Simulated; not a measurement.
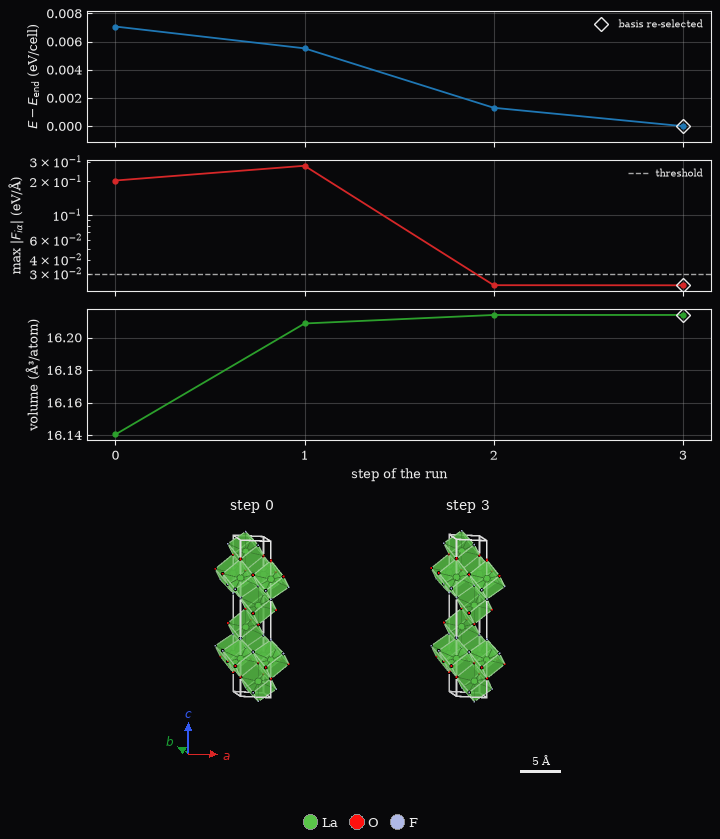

First and last geometry of a relaxation of solid LaOF (built on the LaOF-type type) (coarse preliminary run), with the history of the run. The picture is a polyhedral view of the conventional cell (3 times the calculation's cell), seen slightly off an axis. Lengths and directions refer to the drawn axes.

Theory: DFT PBE, scalar-relativistic, plane waves, PAW. Set-up: plane-wave cutoff 420 eV; k-point mesh 6 × 6 × 6; occupations gaussian; smearing width 0.05 eV; no spin polarisation; cell and atoms relaxed; force threshold 0.03 eV/Å; at most 60 steps.

### What do the curves and the structures tell?

It converged. After 2 accepted moves (3 points after the start) the energy has fallen by 7.1 meV per cell of the calculation. The largest force component goes from 0.2 to 0.024 eV/Å. Pressure: 0.03 GPa at the start and −0.09 GPa at the end. At 1 point the geometry stayed and the basis and grid were re-selected for the new cell (energy shift of 1.3 meV per cell of the calculation at most each time). The largest moves relative to the cell, 0.025 Å, are those of F atoms. Largest moves by element: F 0.025 Å, O 0.019 Å, La 0.018 Å. Cell: a = b unchanged at 4.066 Å, c 20.287 → 20.381 Å (+0.5 %). Volume +0.5 %. Some distances before and after: F–La 2.593 → 2.648 Å, La–O 2.432 → 2.406 Å. The space group stays R-3m (No. 166).

Time and hardware: the PBE cell relaxation behind this (6 atoms in its input) needed 16 s of wall time on 4 threads of AMD EPYC 7571, with a peak memory of 0.51 GiB. The command was `dft run input.yaml --threads 4 --pin off --max-ram 8192MiB --backend cpu --events-out ev --progress --plain --runs-dir out`. The host was shared with other jobs. The program was a development build.
